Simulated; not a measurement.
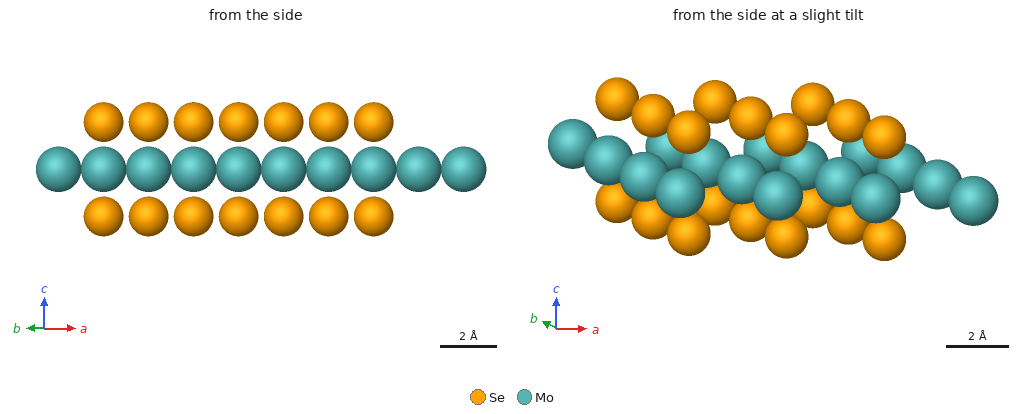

A spheres-only picture of a periodic sheet, seen from the side and from the side at a slight tilt. The surface normal points up in side views; the vacuum is left out. 3×3 cells are drawn in the plane, with atoms at the edges repeated.

The cell holds 1 Mo, 2 Se.

> Are the two faces alike, and what ends them?

The top face ends in Se, the bottom face in Se. The two faces are alike.

> Read the thickness off the scale bar.

About 3.4 Å from the lowest to the highest atom.

> What is the order of the atomic planes, starting from the top?

Three planes: Se / Mo / Se.

The initial geometry was a structure based on an entry of the Crystallography Open Database, from which a slab or single sheet was cut. The cell was then strained or its atoms displaced on purpose. The atoms were relaxed in a fixed cell with the program, DFT PBE+D3(BJ), scalar-relativistic, plane waves, PAW.

Timing: the PBE+D3(BJ) relaxation behind this (3 atoms in its input) needed 11 s on 4 threads of AMD EPYC 9R45 (Zen 5), with a peak memory of 0.85 GiB. The host was shared, so the time is rough. The program was a development build.
